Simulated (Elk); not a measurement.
## SmPd3: optical-spectrum calculation (part 1 of 2)

- system: SmPd3 (4 atoms in the cell)
- method: DFT, LDA (Perdew-Wang), all-electron APW+lo, Dirac cores, scalar-relativistic bands with second-variational spin-orbit coupling (Elk 11.2.3 (patched build))

The structure derives from an entry of the Crystallography Open Database. It belongs to a series of runs on one base structure; here: spin-orbit coupling with moments along z; Kerr spectrum broadened by 0.4 eV, Elk.

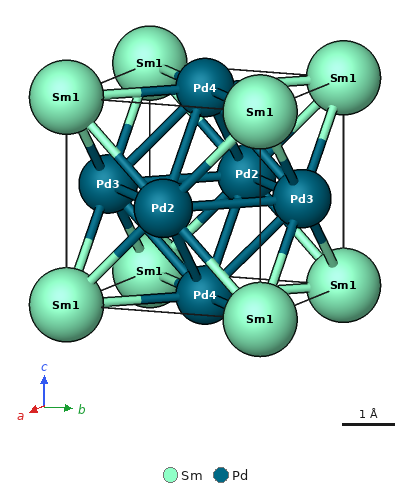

*The structure (ball-and-stick view of the cell of the calculation, seen slightly off an axis; atoms are numbered from 1 in the order of the input).*

Near neighbours in the crystal (not all of them lie inside the picture): Sm has 12 Pd at 2.90 Å; Pd has 8 Pd at 2.90 Å and 4 Sm at 2.90 Å.

## Results in brief

```json
{"quantity": "outcome", "value": "converged"}
{"quantity": "space group (tolerance 0.01 Å)", "value": "Pm-3m (221)"}
{"quantity": "total energy", "value": "−25554.664732 hartree"}
{"quantity": "Fermi energy", "value": "0.321164 hartree"}
{"quantity": "hardware", "value": "2 threads of Arm Neoverse V1, 24 GiB of memory available, shared host"}
{"quantity": "wall time", "value": "11 min (CPU time 23 min)"}
{"quantity": "peak memory", "value": "0.57 GiB"}
```

## Notes

The electronic state found may not be the lowest one. Warnings of the run: spin-orbit splittings by the second variation are low, by 9 per cent in xenon's p shell and 22 in radon's: local-orbitals by j (lorbdm 7 and 8, zora) mend levels alone.

## Input file (elk.in)
```
tasks
  0
  15

xctype
  3

rgkmax
  7.5

gmaxvr
  14.0

lmaxapw
  9

lmaxo
  7

lmaxi
  2

nrmtscf
  1.5

nempty
  14

epspot
  1e-06

epsengy
  1e-05

maxscl
  160

lradstp
  4

swidth
  0.0011025

reducebf
  0.5

spinpol
  .true.

cmagz
  .true.

spinorb
  .true.

sppath
  './'

avec
  7.74976683709 0.00000000000 0.00000000000
  0.00000000000 7.74976683709 0.00000000000
  0.00000000000 0.00000000000 7.74976683709

atoms
  2
  'Sm.in'
  1
  0.000000000000 0.000000000000 0.000000000000   0.00000 0.00000 -0.50000
  'Pd.in'
  3
  0.000000000000 0.500000000000 0.500000000000   0.00000 0.00000 0.00000
  0.500000000000 0.000000000000 0.500000000000   0.00000 0.00000 0.00000
  0.500000000000 0.500000000000 0.000000000000   0.00000 0.00000 0.00000

ngridk
  6 6 6

wplot
  90 100 1
  0 0.33
```

## Species file Sm.in
```
 'Sm'                                       : spsymb
 'samarium'                                 : spname
  -62.0000                                  : spzn
   274089.5128                              : spmass
  0.254000E-06    2.6200    54.6992    700    : rminsp, rmt, rmaxsp, nrmt
  20                                        : nstsp
   1   0   1   2.00000  T                   : nsp, lsp, ksp, occsp, spcore
   2   0   1   2.00000  T
   2   1   1   2.00000  T
   2   1   2   4.00000  T
   3   0   1   2.00000  T
   3   1   1   2.00000  T
   3   1   2   4.00000  T
   3   2   2   4.00000  T
   3   2   3   6.00000  T
   4   0   1   2.00000  T
   4   1   1   2.00000  T
   4   1   2   4.00000  T
   4   2   2   4.00000  T
   4   2   3   6.00000  T
   4   3   3   3.00000  F
   4   3   4   3.00000  F
   5   0   1   2.00000  F
   5   1   1   2.00000  F
   5   1   2   4.00000  F
   6   0   1   2.00000  F
   1                                        : apword
    0.1500   0  F                           : apwe0, apwdm, apwve
   0                                        : nlx
   7                                        : nlorb
   0   2                                    : lorbl, lorbord
    0.1500   0  F                           : lorbe0, lorbdm, lorbve
    0.1500   1  F
   1   2                                    : lorbl, lorbord
    0.1500   0  F                           : lorbe0, lorbdm, lorbve
    0.1500   1  F
   2   2                                    : lorbl, lorbord
    0.1500   0  F                           : lorbe0, lorbdm, lorbve
    0.1500   1  F
   3   2                                    : lorbl, lorbord
    0.1500   0  F                           : lorbe0, lorbdm, lorbve
    0.1500   1  F
   3   2                                    : lorbl, lorbord
    0.1500   0  F                           : lorbe0, lorbdm, lorbve
   -0.0883   0  T
   0   2                                    : lorbl, lorbord
    0.1500   0  F                           : lorbe0, lorbdm, lorbve
   -1.5919   0  T
   1   2                                    : lorbl, lorbord
    0.1500   0  F                           : lorbe0, lorbdm, lorbve
   -0.8177   0  T
```

## Species file Pd.in
```
 'Pd'                                       : spsymb
 'palladium'                                : spname
  -46.0000                                  : spzn
   193991.7927                              : spmass
  0.294884E-06    2.4300    40.2224    500    : rminsp, rmt, rmaxsp, nrmt
  14                                        : nstsp
   1   0   1   2.00000  T                   : nsp, lsp, ksp, occsp, spcore
   2   0   1   2.00000  T
   2   1   1   2.00000  T
   2   1   2   4.00000  T
   3   0   1   2.00000  T
   3   1   1   2.00000  T
   3   1   2   4.00000  T
   3   2   2   4.00000  T
   3   2   3   6.00000  T
   4   0   1   2.00000  F
   4   1   1   2.00000  F
   4   1   2   4.00000  F
   4   2   2   4.00000  F
   4   2   3   6.00000  F
   1                                        : apword
    0.1500   0  F                           : apwe0, apwdm, apwve
   0                                        : nlx
   6                                        : nlorb
   0   2                                    : lorbl, lorbord
    0.1500   0  F                           : lorbe0, lorbdm, lorbve
    0.1500   1  F
   1   2                                    : lorbl, lorbord
    0.1500   0  F                           : lorbe0, lorbdm, lorbve
    0.1500   1  F
   2   2                                    : lorbl, lorbord
    0.1500   0  F                           : lorbe0, lorbdm, lorbve
    0.1500   1  F
   0   2                                    : lorbl, lorbord
    0.1500   0  F                           : lorbe0, lorbdm, lorbve
   -3.1379   0  T
   1   2                                    : lorbl, lorbord
    0.1500   0  F                           : lorbe0, lorbdm, lorbve
   -1.8352   0  T
   2   2                                    : lorbl, lorbord
    0.1500   0  F                           : lorbe0, lorbdm, lorbve
   -0.1522   0  T
```

Run as:
```bash
OMP_NUM_THREADS=2 elk
```

## Standard output
```
┌─────────────────────────────────┐
│ Elk code version 11.2.3 started │
└─────────────────────────────────┘

┌──────────────────┐
│ Current task : 0 │
└──────────────────┘

Warning(chksvso): spin-orbit splittings by the second variation are low, by 9 per cent in xenon's
 p shell and 22 in radon's: local-orbitals by j (lorbdm 7 and 8, zora) mend levels alone

┌───────────────────┐
│ Current task : 15 │
└───────────────────┘

Warning(chksvso): spin-orbit splittings by the second variation are low, by 9 per cent in xenon's
 p shell and 22 in radon's: local-orbitals by j (lorbdm 7 and 8, zora) mend levels alone

Info(writelsj):
 muffin-tin L, S and J expectation values written to LSJ.OUT

┌──────────────────┐
│ Elk code stopped │
└──────────────────┘
--- run 2 ---

┌─────────────────────────────────┐
│ Elk code version 11.2.3 started │
└─────────────────────────────────┘

┌──────────────────┐
│ Current task : 1 │
└──────────────────┘

Warning(chksvso): spin-orbit splittings by the second variation are low, by 9 per cent in xenon's
 p shell and 22 in radon's: local-orbitals by j (lorbdm 7 and 8, zora) mend levels alone

┌───────────────────┐
│ Current task : 15 │
└───────────────────┘

Warning(chksvso): spin-orbit splittings by the second variation are low, by 9 per cent in xenon's
 p shell and 22 in radon's: local-orbitals by j (lorbdm 7 and 8, zora) mend levels alone

Info(writelsj):
 muffin-tin L, S and J expectation values written to LSJ.OUT

┌────────────────────┐
│ Current task : 120 │
└────────────────────┘

Warning(chksvso): spin-orbit splittings by the second variation are low, by 9 per cent in xenon's
 p shell and 22 in radon's: local-orbitals by j (lorbdm 7 and 8, zora) mend levels alone

Info(writepmat):
 momentum matrix elements written to file PMAT.OUT

┌──────────────────┐
│ Elk code stopped │
└──────────────────┘
--- run 3 ---

┌─────────────────────────────────┐
│ Elk code version 11.2.3 started │
└─────────────────────────────────┘

┌────────────────────┐
│ Current task : 122 │
└────────────────────┘

Warning(chksvso): spin-orbit splittings by the second variation are low, by 9 per cent in xenon's
 p shell and 22 in radon's: local-orbitals by j (lorbdm 7 and 8, zora) mend levels alone

Info(dielectric):
 dielectric tensor written to EPSILON_ij.OUT
 optical conductivity written to SIGMA_ij.OUT
 plasma frequency written to PLASMA_ij.OUT
 for components
  i = 1, j = 1
  i = 1, j = 2

Info(moke):
 complex Kerr angle in degrees written to KERR.OUT

┌──────────────────┐
│ Elk code stopped │
└──────────────────┘
```

## INFO.OUT (set-up, first and last loops)
```
┌─────────────────────────┐
│ Elk code version 11.2.3 │
└─────────────────────────┘

All units are atomic (Hartree, Bohr, etc.)

┌──────────────────────────────────────────┐
│ Ground-state run resuming from STATE.OUT │
└──────────────────────────────────────────┘

Lattice vectors :
   7.749766837       0.000000000       0.000000000
   0.000000000       7.749766837       0.000000000
   0.000000000       0.000000000       7.749766837

Reciprocal lattice vectors :
  0.8107579801       0.000000000       0.000000000
   0.000000000      0.8107579801       0.000000000
   0.000000000       0.000000000      0.8107579801

Unit cell volume      :    465.4423632
Brillouin zone volume :   0.5329343288

Muffin-tin inner radius fraction :   0.1000000000E-01

Nuclei treated as point charges

Species : 1 (Sm)
 parameters loaded from : Sm.in
 name : samarium
 nuclear charge    :   -62.00000000
 electronic charge :    62.00000000
 atomic mass :    274089.5128
 muffin-tin radius :    2.620000000
 number of radial points in muffin-tin :   1049
 inner part over the whole radius :   0.9926640861E-02
 number on inner part of muffin-tin    :    757
 approximate nuclear radius :   0.9496109131E-04
 number of mesh points to nuclear radius :    402
 atomic positions (lattice), magnetic fields (Cartesian) :
  1 :   0.00000000  0.00000000  0.00000000    0.00000000  0.00000000  0.00000000

Species : 2 (Pd)
 parameters loaded from : Pd.in
 name : palladium
 nuclear charge    :   -46.00000000
 electronic charge :    46.00000000
 atomic mass :    193991.7927
 muffin-tin radius :    2.430000000
 number of radial points in muffin-tin :    749
 inner part over the whole radius :   0.9771354853E-02
 number on inner part of muffin-tin    :    537
 approximate nuclear radius :   0.8586907259E-04
 number of mesh points to nuclear radius :    279
 atomic positions (lattice), magnetic fields (Cartesian) :
  1 :   0.00000000  0.50000000  0.50000000    0.00000000  0.00000000  0.00000000
  2 :   0.50000000  0.00000000  0.50000000    0.00000000  0.00000000  0.00000000
  3 :   0.50000000  0.50000000  0.00000000    0.00000000  0.00000000  0.00000000

Total number of atoms per unit cell :    4
Total muffin-tin volume :    255.6479358
 ratio of muffin-tin to unit cell volume :   0.5492579876

Spin treatment :
 spin-polarised
 spin-orbit coupling
 global magnetic field (Cartesian) :    0.000000000       0.000000000       0.000000000
 collinear magnetisation in z-direction

Number of Bravais lattice symmetries :   48
Number of crystal symmetries         :    8
Crystal has inversion symmetry
Real symmetric eigensolver will be used

k-point grid :      8     8     8
k-point offset :    0.000000000       0.000000000       0.000000000
k-point set is reduced with full crystal symmetry group
Total number of k-points :       90

Muffin-tin radius times maximum |G+k| :    7.500000000
 using average radius
Maximum |G+k| for APW functions       :    3.027245207
Maximum (1/2)|G+k|²                   :    4.582106771
Maximum |G| for potential and density :    14.00000000
Constant for pseudocharge density :    9
 order of it for each species :   16  16
 order of it for pair densities of each species (exact exchange by exxq0 0: 17) :   13  11
Radial integration step length :    4

G-vector grid sizes :     35    35    35
Number of G-vectors :    21631

Maximum angular momentum used for
 APW functions            :    9
 outer part of muffin-tin :    7
 inner part of muffin-tin :    2

Total nuclear charge    :   -200.0000000
Total core charge       :    130.0000000
Total valence charge    :    70.00000000
Total excess charge     :    0.000000000
Total electronic charge :    200.0000000

Effective Wigner radius, rₛ :   0.8220831904

Number of empty states         :     56
Total number of valence states :    184
Total number of core states    :    130

Third-order local-orbitals added for an l without core states : T
Total number of local-orbitals :     88

Exchange-correlation functional :      3     0     0
 Perdew-Wang/Ceperley-Alder, Phys. Rev. B 45, 13244 (1992)
 gradient requirement :    0
 local density approximation (LDA)

Smearing type :    3
 Fermi-Dirac
Smearing width :   0.1102500000E-02
Effective electronic temperature (K) :    348.1419648

Mixing type :    3
 Broyden mixing, J. Phys. A: Math. Gen. 17, L317 (1984)

Potential read in from STATE.OUT

┌──────────────────────────────┐
│ Self-consistent loop started │
└──────────────────────────────┘

┌─────────────────┐
│ Loop number : 1 │
└─────────────────┘

Energies :
 Fermi                       :     0.32315387809532
 sum of occupied eigenvalues :     -15452.914959888
 electron kinetic            :      27094.011493557
 core electron kinetic       :      26416.834296946
 Coulomb                     :     -52001.105302982
 Coulomb potential           :     -41692.781626040
 nuclear-nuclear             :     -2985.9954948570
 electron-nuclear            :     -56421.884363555
 Hartree                     :      7406.7745554301
 Madelung                    :     -31154.714489962
 xc potential                :     -853.80552927117
 xc effective B-field        :    -0.33178771038832
 external B-field            :      0.0000000000000
 exchange                    :     -628.32825502136
 correlation                 :     -19.208463928109
 electron entropic           :    -0.16024730301727E-02
 total energy                :     -25554.632130847
 (external B-field energy excluded from total)

Charges :
 core                        :    130.0000000
 valence                     :    70.00000000
 interstitial                :    6.091720435
 muffin-tins (core leakage)
  species : 1 (Sm)
   atom 1                    :    59.78231353     (  0.7817993415E-04)
  species : 2 (Pd)
   atom 1                    :    44.70808804     ( -0.2312272773E-05)
   atom 2                    :    44.70808804     ( -0.2312272773E-05)
   atom 3                    :    44.70978996     ( -0.2312272617E-05)
 total in muffin-tins        :    193.9082796
 total calculated charge     :    199.9992109
 total charge                :    200.0000000
 error                       :   0.7890613780E-03

Moments :
 interstitial                :   0.1071162746
 muffin-tins
  species : 1 (Sm)
   atom 1                    :    5.139135650
  species : 2 (Pd)
   atom 1                    :  -0.7513462081E-01
   atom 2                    :  -0.7513462081E-01
   atom 3                    :  -0.7169927273E-01
 total in muffin-tins        :    4.917167136
 total moment                :    5.024283410

┌─────────────────┐
│ Loop number : 2 │
└─────────────────┘

Energies :
 Fermi                       :     0.32259502981026
 sum of occupied eigenvalues :     -15452.955862444
 electron kinetic            :      27094.646385764
 core electron kinetic       :      26416.980394173
 Coulomb                     :     -52001.547033650
 Coulomb potential           :     -41691.928018941
 nuclear-nuclear             :     -2985.9954948570
 electron-nuclear            :     -56423.619113926
 Hartree                     :      7408.0675751331
 Madelung                    :     -31155.583024179
 xc potential                :     -855.33276257708
 xc effective B-field        :    -0.33634636144827
 external B-field            :      0.0000000000000
 exchange                    :     -628.36350098942
 correlation                 :     -19.209002763179
 electron entropic           :    -0.16162683812706E-02
 total energy                :     -25554.474767907
 (external B-field energy excluded from total)

Charges :
 core                        :    130.0000000
 valence                     :    70.00000000
 interstitial                :    6.082492949
 muffin-tins (core leakage)
  species : 1 (Sm)
   atom 1                    :    59.81703339     (  0.7811160717E-04)
  species : 2 (Pd)
   atom 1                    :    44.69959318     ( -0.2312271857E-05)
   atom 2                    :    44.69959318     ( -0.2312271857E-05)
   atom 3                    :    44.70128730     ( -0.2312271214E-05)
 total in muffin-tins        :    193.9175071
 total calculated charge     :    199.9992086
 total charge                :    200.0000000
 error                       :   0.7914358325E-03
```
